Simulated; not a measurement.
```cif
data_structure
_symmetry_space_group_name_H-M 'P 1'
_symmetry_Int_Tables_number 1
_cell_length_a 3.6184
_cell_length_b 3.6184
_cell_length_c 23.3216
_cell_angle_alpha 90.000
_cell_angle_beta 90.000
_cell_angle_gamma 120.000
_cell_volume 264.43
loop_
_atom_site_label
_atom_site_type_symbol
_atom_site_fract_x
_atom_site_fract_y
_atom_site_fract_z
_atom_site_occupancy
S1 S 0.66667 0.33333 0.19295 1
Hf1 Hf 0.00000 0.00000 0.25535 1
S2 S 0.33333 0.66667 0.31759 1
S3 S 0.50000 0.33333 0.44589 1
Hf2 Hf 0.83333 0.00000 0.50813 1
S4 S 0.16667 0.66667 0.57052 1
```

A point of a scan over the structure, not its minimum; PAW files of the earlier set (soft_1).

These are results of an electronic-structure code, DFT PBE+D3(BJ), scalar-relativistic, plane waves, PAW, not measurements.

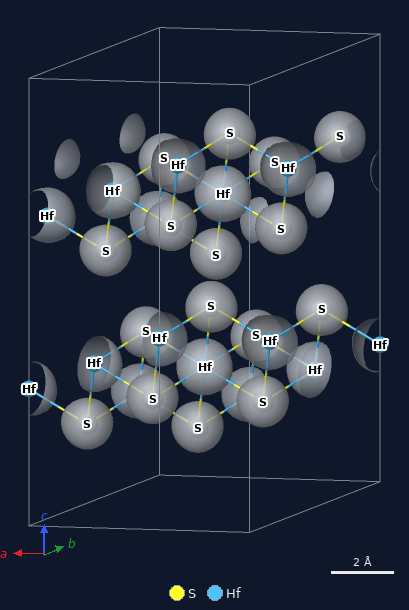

HfS$_{2}$ (slab). Isosurface of the valence electron density at 0.8 e/Å³ (grey), seen at an oblique angle. Sticks mark near contacts.

How is the density connected at this value?

At this value the density breaks into separate islands; it holds about 70 % of the electrons treated as valence (semicore included). It bridges none of the near contacts. It is pinched off along the sampled Hf–S (2.54 Å) contacts. On the grid the lowest density along these lines, outside the cores, is 0.46 e/Å³ (Hf–S, 2.54 Å).

Run time: a run of the PBE+D3(BJ) relaxation behind this (6 atoms in its input) took 5 min of wall time on one thread of Arm Neoverse V1, with a peak memory of 0.66 GiB. The command was `dft run input.yaml --threads 1 --pin off --max-ram 3072MiB --backend cpu --events-out ev --progress --plain --runs-dir out`. The host was shared with other jobs. The program was a development build.
